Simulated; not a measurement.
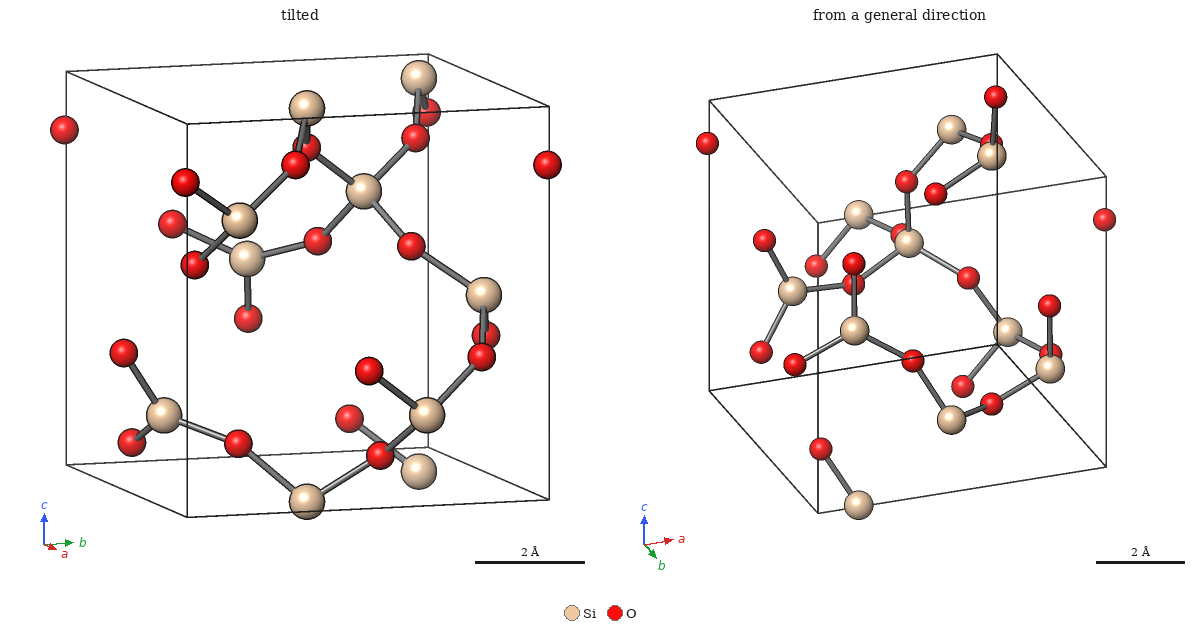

A ball-and-stick picture of a crystal structure, seen slightly off an axis and from a general direction. The outline marks the supercell. The host is SiO$_{2}$, in a cell of 24 sites, and the cell carries a charge of +2.

> What imperfection does the supercell contain?

An oxygen vacancy. Around the empty site lie two Si and two O at about 2.2 to 2.5 Å.

The calculation used an electronic-structure code, DFT PBEsol, scalar-relativistic, plane waves, PAW, with an energy cutoff of 420 eV, a 2×2×2 mesh of k-points, Gaussian smearing of 0.02 eV, collinear spins.

> Is there a net moment in the defective cell?

No net moment in this solution.

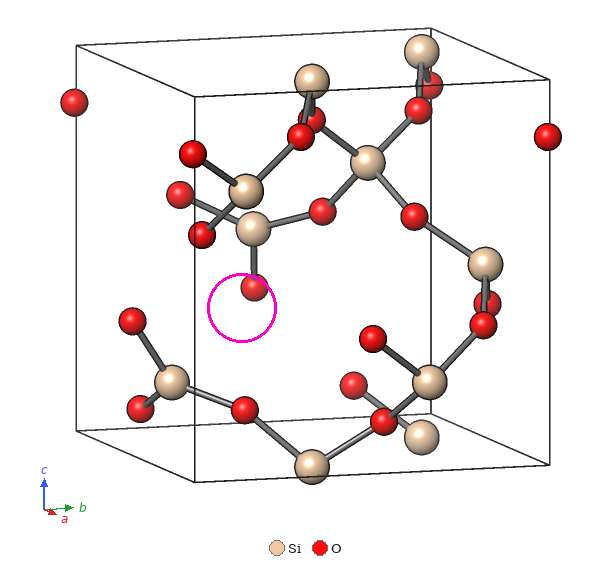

The same cell with a ring at the defect's site.

The atoms were relaxed in the host's cell with DFT PBEsol, scalar-relativistic, plane waves, PAW.

Timing: the PBEsol relaxation behind this (23 atoms in its input) took 52 s of wall time on 8 threads of Arm Neoverse V2, with a peak memory of 1.3 GiB. The machine was shared with other jobs. The program was a development build.
